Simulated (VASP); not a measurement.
**A series of single points on CdCl₂**

System: CdCl₂ (R-3m, 3 atoms in the cell).
Method: Kohn-Sham DFT of a periodic cell, PBEsol, VASP PAW PBE potentials, recommended, no spin polarisation (VASP 6.6.1).

The 7 runs differ only in the geometry, by an even scaling of the cell at fixed fractional positions. The structure derives from an entry of the Crystallography Open Database.

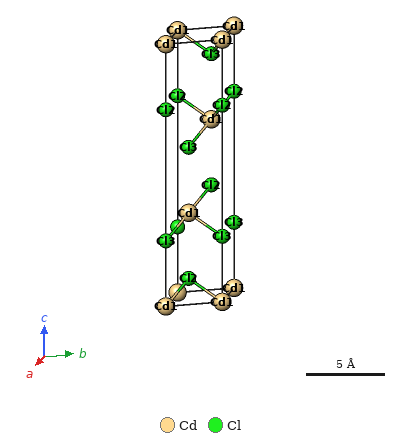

Figure 1. The structure of run 4 (ball-and-stick view of the cell 3 times as large as that of the calculation, set on its symmetry axes, seen slightly off an axis; atoms are numbered from 1 in the order of the input).

**INCAR of run 4**
```
ALGO = Normal
EDIFF = 1E-7
ENCUT = 520
GGA = PS
ISIF = 2
ISMEAR = -1
LASPH = T
LCHARG = F
LREAL = F
LWAVE = F
NBANDS = 20
NELM = 80
PREC = Accurate
SIGMA = 0.05
```

**KPOINTS of run 4**
```
k-points
0
Gamma
  8 8 8
```

**POSCAR of run 4**
```
CdCl2
1.0
    1.9250000000      1.1113992682      5.8200000000
   -1.9250000000      1.1113992682      5.8200000000
    0.0000000000     -2.2227985364      5.8200000000
Cd Cl
1 2
Direct
    0.0000000000      0.0000000000      0.0000000000
    0.7500000000      0.7500000000      0.7500000000
    0.2500000000      0.2500000000      0.2500000000
```

Command:
```bash
cat potpaw_PBE.64/Cd/POTCAR potpaw_PBE.64/Cl/POTCAR > POTCAR
mpirun -np 1 vasp_std > vasp.out
```

Run 3 differs from it as follows:
```diff
-    1.9250000000      1.1113992682      5.8200000000
-   -1.9250000000      1.1113992682      5.8200000000
-    0.0000000000     -2.2227985364      5.8200000000
+    1.9120801476      1.1039399880      5.7809384204
+   -1.9120801476      1.1039399880      5.7809384204
+    0.0000000000     -2.2078799759      5.7809384204
```

**Results, with one run withheld**

```tsv
run	volume per atom (Å³)	free energy per atom, from the lowest run given (meV)	pressure (GPa)	gap on the mesh (eV)
1	23.409	5.33	2.32	3.49
2	23.907	0.00	1.04	3.42
3	24.405	?	?	?
4	24.903	0.18	−1.11	3.27
5	25.401	4.89	−2.00	3.20
6	25.899	12.22	−2.79	3.13
7	26.397	21.86	−3.48	3.07
```

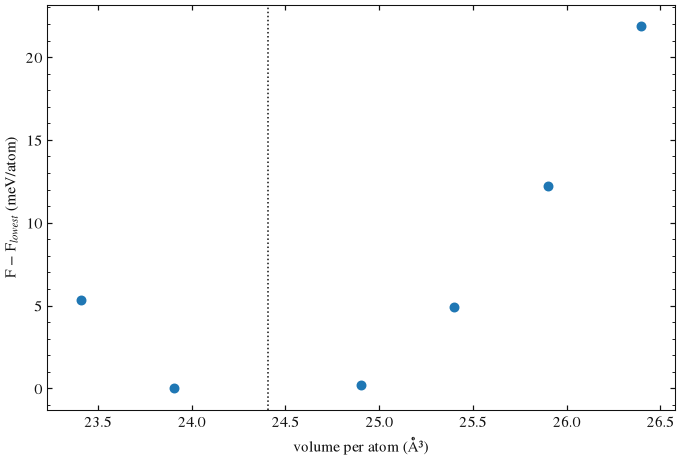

Figure 2. Free energy per atom of the runs given; the dotted line marks run 3.

Fit the runs given and predict run 3.

A cubic polynomial in V^(−2/3) (the Birch–Murnaghan form), fitted to the 6 runs given, misses them by under 0.01 meV per atom. With x = V^(−2/3) − 0.11712 Å⁻², it reads F = 0.49839 − 2286.5 x + 6.2466e+05 x² + 2.4357e+06 x³ (meV per atom). At run 3 it gives −1.58 meV per atom, and the run itself gives −1.57. The slope of the fit gives a pressure −dF/dV of −0.05 GPa there, and the run prints −0.10 GPa. The fit has its minimum at 24.381 Å³ per atom, where V d²F/dV² gives 52.7 GPa. Cell shape and fractional positions are held, so this is the stiffness under even scaling; the relaxed bulk modulus wasn't computed and can be far lower in a crystal of layers, chains or molecules like this one. The gap on the mesh goes, without turning, from 3.49 eV in run 1 to 3.07 eV in run 7; run 3 has 3.34 eV. These are gaps of this functional on this mesh, which can miss the band edges; they aren't the measured gap.

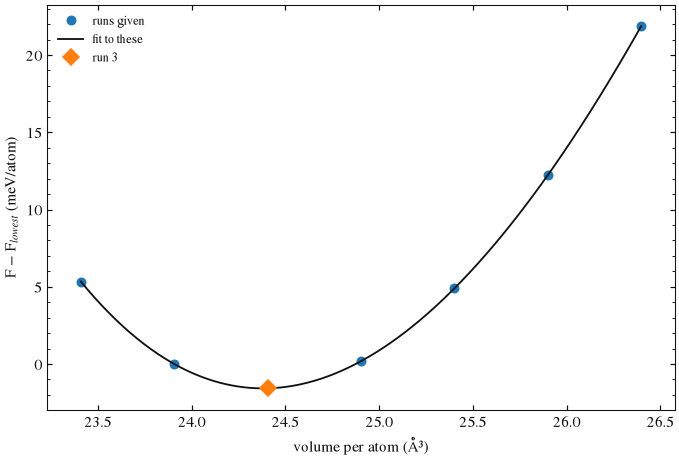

Figure 3. The fit and the withheld run.

**OSZICAR and lines of OUTCAR (run 3)**
```
N       E                     dE             d eps       ncg     rms          rms(c)
DAV:   1     0.182748106622E+03    0.18275E+03   -0.12913E+04  2648   0.118E+03
DAV:   2     0.260902071834E+01   -0.18014E+03   -0.17315E+03  3132   0.282E+02
DAV:   3    -0.884703202897E+01   -0.11456E+02   -0.11406E+02  3096   0.728E+01
DAV:   4    -0.896692869421E+01   -0.11990E+00   -0.11985E+00  3008   0.776E+00
DAV:   5    -0.896878299197E+01   -0.18543E-02   -0.18543E-02  3248   0.982E-01    0.822E+00
DAV:   6    -0.844754122746E+01    0.52124E+00   -0.91061E-01  2784   0.133E+01    0.671E+00
DAV:   7    -0.841311960100E+01    0.34422E-01   -0.29918E-01  2900   0.400E+00    0.322E+00
DAV:   8    -0.841062417704E+01    0.24954E-02   -0.62294E-02  2888   0.288E+00    0.558E-01
DAV:   9    -0.840937031984E+01    0.12539E-02   -0.89195E-03  2884   0.128E+00    0.214E-01
DAV:  10    -0.840940492429E+01   -0.34604E-04   -0.75481E-04  2964   0.224E-01    0.435E-02
DAV:  11    -0.840940642556E+01   -0.15013E-05   -0.95846E-05  2952   0.100E-01    0.226E-02
DAV:  12    -0.840941542622E+01   -0.90007E-05   -0.18297E-05  2760   0.350E-02    0.603E-03
DAV:  13    -0.840941556642E+01   -0.14019E-06   -0.21566E-06  3060   0.173E-02    0.470E-03
DAV:  14    -0.840941586627E+01   -0.29986E-06   -0.44578E-07  2680   0.479E-03    0.215E-03
DAV:  15    -0.840941586940E+01   -0.31255E-08   -0.34578E-08  1904   0.228E-03
   1 F= -.84094159E+01 E0= -.84094159E+01  d E =-.341325E-10
[... from OUTCAR:]
  free energy    TOTEN  =        -8.40941587 eV
  energy without entropy =       -8.40941587  energy(sigma->0) =       -8.40941587
 E-fermi :   0.9568     XC(G=0):  -9.1698     alpha+bet : -7.1512
  free  energy   TOTEN  =        -8.4094158694 eV
  energy  without entropy=       -8.4094158694  energy(sigma->0) =       -8.40941587
```

Wall time of the runs with 3 atoms in the input: PBEsol equation of state (6 runs), 2.3 to 2.9 min each; PBEsol single point, 3.4 min. They ran on one MPI rank of Intel Xeon Platinum 8559C (Emerald Rapids). The times give a sense of scale, and aren't a controlled comparison. The hosts were shared with other jobs, which can slow a run.
